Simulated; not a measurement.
SnGe₂: geometry relaxation (part 2 of 2)

Continued. System: SnGe₂ (6 atoms in the cell). Method: DFT r2SCAN, scalar-relativistic, plane waves, PAW, no spin polarisation; cutoff 500 eV, 12×12×6 k-mesh, Gaussian smearing of 0.1 eV. The structure was made by swapping elements on the sites of another compound; it need not be a known phase. It belongs to a series of runs on one base structure; here: Ti -> Ge on all its sites, cell and atoms relaxed.

Geometry of the input (Å; fractional positions):
```
5.0493  0.0000  0.0000
-2.5246  4.3728  0.0000
0.0000  0.0000  5.8554
Ge 0.3333  0.6667  0.7500
Ge 0.6667  0.3333  0.2500
Ge 0.0000  0.0000  0.0000
Ge 0.0000  0.0000  0.5000
Sn 0.3333  0.6667  0.2500
Sn 0.6667  0.3333  0.7500
```

**Output, continued**
```
--- Per-component energies (eV) ---
  E_band       = -671.046949
  E_kinetic    = 810.842820
  E_local      = -10297.302043  (includes V_loc(G=0)·N_el)
  E_nonlocal   = 1598.721082
  E_hartree    = 4833.155090
  E_xc         = -1024.676251
  E_vxc        = -480.448928  (∫ρ·V_xc dr)
  E_paw        = -16438.082501  (= ΣΔE_a)
  E_vpaw       = -1998.625795  (= ΣTr[D̂ρ^β])
  E_aug_tail   = 0.000056  (compensation charges beyond the density's cutoff)
  E_vtau       = 29.455877  (kinetic-family band-sum trace: ∫τ·v_τ [+ j·A + Jᵃ·Aᵃ] dr)
  E_ewald      = -8765.783586
  E_core_change = -2.872423  (= ΣΔE_core)
  E_smearing   = -0.010263  (= −TS)
  E_closure    = 0.000000  (closes the sum)
  Σ components = -29286.008020   (vs F -29286.008020, Δ=0.00e0)
--- Forces (eV/Å), atoms counted from 1 ---
  atom   1  Ge     0.00000000    -0.00000000     0.00000000
  atom   2  Ge    -0.00000000     0.00000000    -0.00000000
  atom   3  Ge    -0.00000000    -0.00000000     0.00000000
  atom   4  Ge    -0.00000000    -0.00000000     0.00000000
  atom   5  Sn    -0.00000000    -0.00000000     0.00000000
  atom   6  Sn     0.00000000     0.00000000    -0.00000000
  max |Σ_I F_I| component: 4.63e-18 eV/Å
--- Stress (GPa, compression-positive) ---
        0.087382       0.000000      -0.000000
        0.000000       0.087382       0.000000
       -0.000000       0.000000      -0.077552
  P = ⅓ Tr σ = 0.0324 GPa (0.324 kbar)
--- Band table (eV; the first three rows and the last of 76) ---
  k-point 0: bands = ["-14.6935", "-14.6620", "-14.6620", "-14.6581", "-14.6581", "-14.6573", "-14.6573", "-14.6102", "-14.6102", "-14.5667", "-14.3461", "-14.3435", "-14.3434", "-14.3434", "-14.3418", "-14.3418", "-14.3282", "-14.3282", "-14.3244", "-14.3244", "-11.3204", "-11.2961", "-11.2961", "-11.2934", "-11.2934", "-11.2845", "-11.2845", "-11.2815", "-11.2662", "-11.2662", "-2.1119", "2.1736", "2.9829", "3.7343", "4.7781", "7.7007", "7.7007", "7.7760", "7.7760", "8.7006", "9.0412", "9.5331", "9.9779", "10.6373", "10.6373", "11.7522", "11.7522", "13.3221", "13.3221", "15.8165", "15.8165"]
  k-point 1: bands = ["-14.6850", "-14.6616", "-14.6616", "-14.6584", "-14.6584", "-14.6543", "-14.6543", "-14.6134", "-14.6134", "-14.5752", "-14.3446", "-14.3434", "-14.3434", "-14.3424", "-14.3420", "-14.3420", "-14.3277", "-14.3277", "-14.3244", "-14.3244", "-11.3190", "-11.2981", "-11.2981", "-11.2947", "-11.2947", "-11.2853", "-11.2814", "-11.2814", "-11.2666", "-11.2666", "-1.9799", "1.1496", "3.8325", "3.9257", "5.0619", "7.8288", "7.8288", "7.9097", "7.9097", "7.9111", "7.9715", "10.2889", "10.2889", "10.7852", "10.9445", "10.9445", "11.3467", "14.3284", "14.3284", "14.4370", "16.3877"]
  k-point 2: bands = ["-14.6618", "-14.6608", "-14.6608", "-14.6590", "-14.6590", "-14.6458", "-14.6458", "-14.6221", "-14.6221", "-14.5984", "-14.3432", "-14.3432", "-14.3424", "-14.3424", "-14.3415", "-14.3402", "-14.3265", "-14.3265", "-14.3247", "-14.3247", "-11.3144", "-11.3003", "-11.3003", "-11.2977", "-11.2977", "-11.2949", "-11.2760", "-11.2760", "-11.2681", "-11.2681", "-1.5836", "-0.0021", "4.1070", "4.4863", "5.7131", "6.8534", "7.9404", "8.2045", "8.2045", "8.3078", "8.3078", "9.5535", "9.5535", "9.8638", "9.8638", "11.9264", "12.6780", "13.3982", "15.9704", "15.9704", "17.1752"]
  k-point 75: bands = ["-14.6596", "-14.6596", "-14.6591", "-14.6591", "-14.6335", "-14.6335", "-14.6333", "-14.6333", "-14.6300", "-14.6300", "-14.3455", "-14.3455", "-14.3427", "-14.3427", "-14.3388", "-14.3388", "-14.3267", "-14.3267", "-14.3261", "-14.3261", "-11.3032", "-11.3032", "-11.2934", "-11.2934", "-11.2900", "-11.2900", "-11.2774", "-11.2774", "-11.2773", "-11.2773", "1.4838", "1.4838", "1.5441", "1.5441", "2.3288", "2.3288", "9.5344", "9.5344", "10.3003", "10.3003", "10.7854", "10.7854", "11.9199", "11.9199", "12.1396", "12.1396", "12.2607", "12.2607", "16.0880", "16.0880", "17.3131"]
--- Relaxed structure (2 steps of the walk, 2 accepted, 1 SCFs on fresh bases) ---
  F+E_penalty+E_count = -29286.00802016 eV   max|allowed force component| = 4.086e-17 eV/Å   (the final SCF, on the basis selected at the relaxed cell)
  cell:  # Å, volume = 129.5691 Å³
    - [5.0816889854421134, 0.0, 0.0]
    - [-2.5408444927210567, 4.400871755524441, 0.0]
    - [0.0, 0.0, 5.793680382665207]
  atoms:
    - { symbol: Ge, position: [0.3333333333333333, 0.6666666666666666, 0.75] }
    - { symbol: Ge, position: [0.6666666666666666, 0.3333333333333333, 0.25] }
    - { symbol: Ge, position: [-4.170640522141451e-35, 1.8963100070289737e-35, 7.137921689663945e-38] }
    - { symbol: Ge, position: [-4.0850301355309663e-35, 1.9880669428529563e-35, 0.5] }
    - { symbol: Sn, position: [0.3333333333333333, 0.6666666666666666, 0.25] }
    - { symbol: Sn, position: [0.6666666666666666, 0.3333333333333333, 0.75] }
```

**Trajectory as extended XYZ (Å, eV, eV/Å), 3 frames, from step=1 to step=3**
```
6
Lattice="5.0493 0.0000 0.0000 -2.5246 4.3728 0.0000 0.0000 0.0000 5.8554" Properties=species:S:1:pos:R:3:forces:R:3 step=1 energy=-29285.99989 pressure_GPa=0.06
Ge    0.0000    2.9152    4.3915    0.0000   0.0000   0.0000
Ge    2.5246    1.4576    1.4638    0.0000   0.0000   0.0000
Ge    0.0000    0.0000    0.0000    0.0000   0.0000   0.0000
Ge    0.0000    0.0000    2.9277    0.0000   0.0000   0.0000
Sn    0.0000    2.9152    1.4638    0.0000   0.0000   0.0000
Sn    2.5246    1.4576    4.3915    0.0000   0.0000   0.0000
6
Lattice="5.0817 0.0000 0.0000 -2.5408 4.4009 0.0000 0.0000 0.0000 5.7937" Properties=species:S:1:pos:R:3:forces:R:3 step=2 energy=-29286.00794 pressure_GPa=0.03
Ge    0.0000    2.9339    4.3453    0.0000   0.0000   0.0000
Ge    2.5408    1.4670    1.4484    0.0000   0.0000   0.0000
Ge    0.0000    0.0000    0.0000    0.0000   0.0000   0.0000
Ge    0.0000    0.0000    2.8968    0.0000   0.0000   0.0000
Sn    0.0000    2.9339    1.4484    0.0000   0.0000   0.0000
Sn    2.5408    1.4670    4.3453    0.0000   0.0000   0.0000
6
Lattice="5.0817 0.0000 0.0000 -2.5408 4.4009 0.0000 0.0000 0.0000 5.7937" Properties=species:S:1:pos:R:3:forces:R:3 step=3 energy=-29286.00802 pressure_GPa=0.03
Ge    0.0000    2.9339    4.3453    0.0000   0.0000   0.0000
Ge    2.5408    1.4670    1.4484    0.0000   0.0000   0.0000
Ge    0.0000    0.0000    0.0000    0.0000   0.0000   0.0000
Ge    0.0000    0.0000    2.8968    0.0000   0.0000   0.0000
Sn    0.0000    2.9339    1.4484    0.0000   0.0000   0.0000
Sn    2.5408    1.4670    4.3453    0.0000   0.0000   0.0000
```

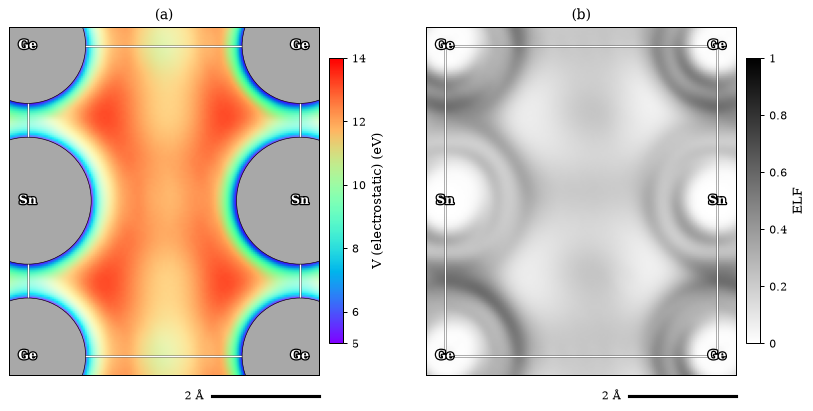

Fig. 1: (a) electrostatic potential energy of an electron; (b) ELF on the (010) plane of the conventional cell. Grey discs, where drawn, cover atomic cores. The section cuts through Ge and Sn sites. Outside the cores the potential energy rises away from the atoms and is highest about 1.8 Å from the nearest atoms; outside the discs it spans about 8 eV, and its zero is arbitrary. In a PAW calculation such maps are meaningful between the atoms, not at the nuclei.

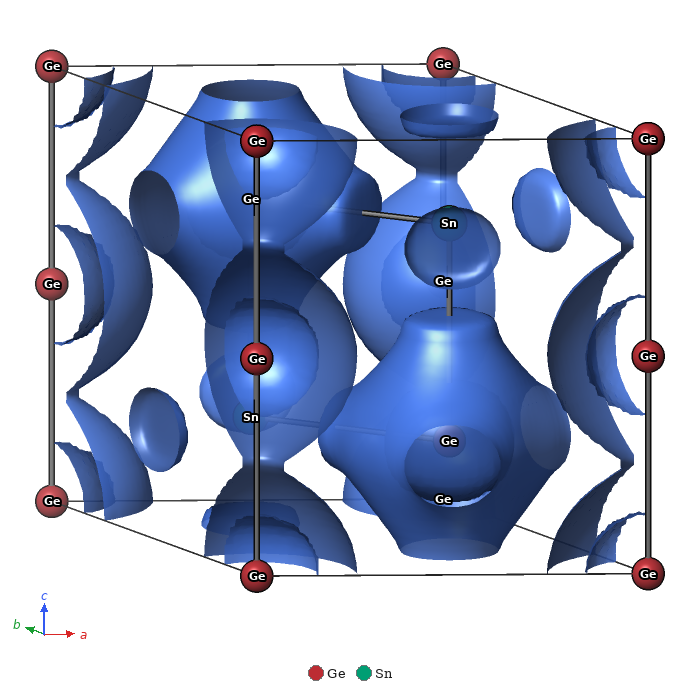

Fig. 2: Isosurface of the electron localisation function at 0.4 (blue), seen at an oblique angle. Core shells and regions of very low density are left out. Sticks mark near contacts. The outline is the cell set on symmetry axes. Along the contacts the grid gives the following. Sn–Ge (2.90 Å): the ELF is about 0.50 at the midpoint, which marks metallic bonding.

**Summary**

| quantity | value |
| --- | --- |
| outcome | converged |
| space group (tolerance 0.01 Å) | P6₃/mmc (194) |
| electrons treated | 84 |
| free energy | −29286.0080 eV |
| Fermi energy | 10.936 eV |
| gap on the k-point mesh | none (metallic) |
| pressure | 0.03 GPa |
| final volume | 129.57 Å³ |
| largest force (length of the vector) at the end | under 0.001 eV/Å |
| final cell | a = 5.082 Å, b = 5.082 Å, c = 5.794 Å, α = 90.00°, β = 90.00°, γ = 120.00° |
| wall time | 3.7 min |
| peak memory | 0.97 GiB |

Hardware used: one thread of Arm Neoverse V1. The host was shared with other jobs. The program was a development build.
